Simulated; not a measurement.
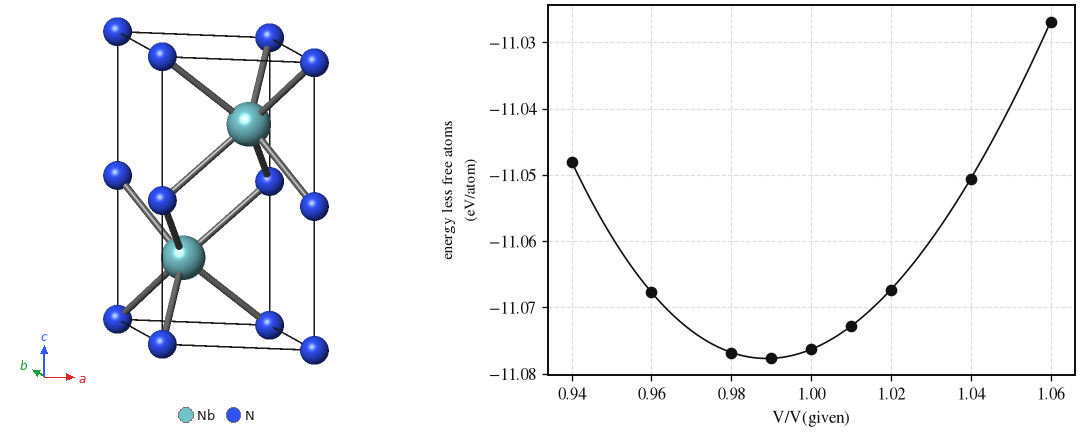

Plotted: energy less free atoms against V/V(given) for NbN, space group P6_3/mmc (No. 194). The conventional cell is drawn beside the plot.

Structure:
```
CELL_PARAMETERS angstrom
2.96700 0.00000 0.00000
-1.48350 2.56950 0.00000
0.00000 0.00000 5.53800
ATOMIC_POSITIONS crystal
Nb 0.33333 0.66667 0.25000
Nb 0.66667 0.33333 0.75000
N 0.00000 0.00000 0.00000
N 0.00000 0.00000 0.50000
```

Computed with an electronic-structure code: periodic Kohn-Sham DFT of a crystal at fixed atoms, scaled to the stated factor times the given cell, energy less spherical unpolarised free atoms. Level: PBEsol.

- method: all-electron LAPW
- relativity: scalar
- k mesh: 14×14×7
- occupations: Fermi–Dirac
- smearing width: 0.05 eV
- basis error target: 0.5 (meV/atom)
- nucleus: Gaussian

V(given) is 10.56 Å³/atom.

**How stiff is the solid, and where is its volume at rest?**

A third-order Birch–Murnaghan fit gives V0 = 10.44 Å³/atom, B0 = 341 GPa and B′ = 4.3.

Limits of the calculation: the atomic fractions, and in a volume scan the shape, are frozen while scaling, which makes layered, chain and framework solids too stiff.

Time and hardware: 9 timed runs behind this (inputs of 4 atoms) took 25 to 35 s of wall time each (median 28 s), on one thread of AMD EPYC 9R45 (Zen 5). Launch command: `dft run input.yaml --threads 1 --pin off --max-ram 6144MiB --backend cpu --events-out ev --progress --plain --runs-dir out`. The hosts were shared with other jobs. The program was a development build.
